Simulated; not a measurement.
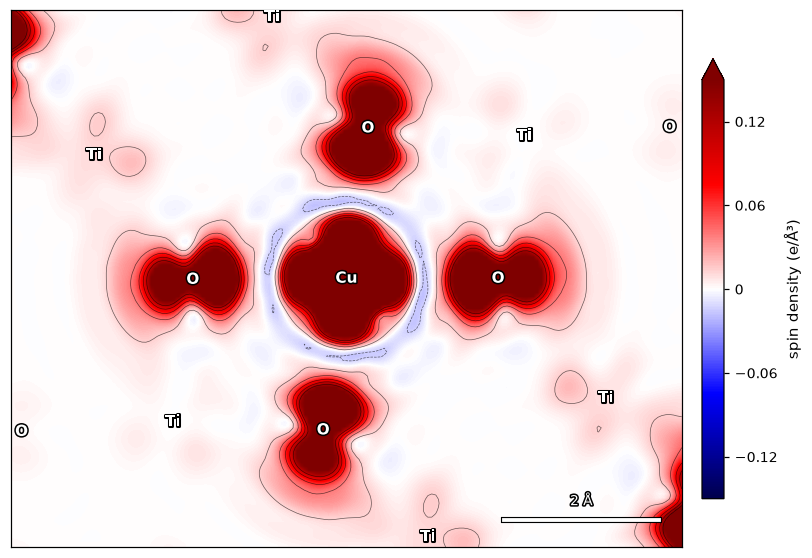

The picture shows: Cu on a titanium site in TiO2 (48-site supercell, charge −1 at the neutral defect's positions). Spin density (up less down): a map on a plane through the defect site (centre) and two of its neighbours; periodic copies of the defect may show near the edges.

Host space group Imma; k mesh 2×2×2, Gaussian smearing of 0.05 eV; spin-polarised; the charge is compensated by a uniform background, with no correction for the cell's size. The host cell comes from a database of computed structures, not from a measurement. Periodic copies of the defect are only 6.6 Å apart, so its states may overlap. The defect started at one place with small seeded moments; other sites and spin states weren't tried.

The calculation used DFT PBE, scalar-relativistic, plane waves, PAW.

Core electrons are frozen (PAW), so the fields are smoothed inside the atomic spheres.

What does the spin density show?

The supercell carries 2.0 μB.
- The unpaired spin is localised: about 90 % of it stands above the even share that like atoms far from the site hold, and about 90 % lies on the seven atoms within 2.1 Å of the site, out of 48. The largest shares are on the Cu atom at the site (45 %) and six O atoms 2.0 Å from the site (45 % together).
- Shares are sums over atomic cells sized by the Bader volumes, so neighbours' cells catch the tails of the central atom's orbitals, and their own moments can be near zero or opposite.

Run times: 4.2 min (charged defect) and 17 s (perfect supercell), on 4 threads of Arm Neoverse V1 (shared host).
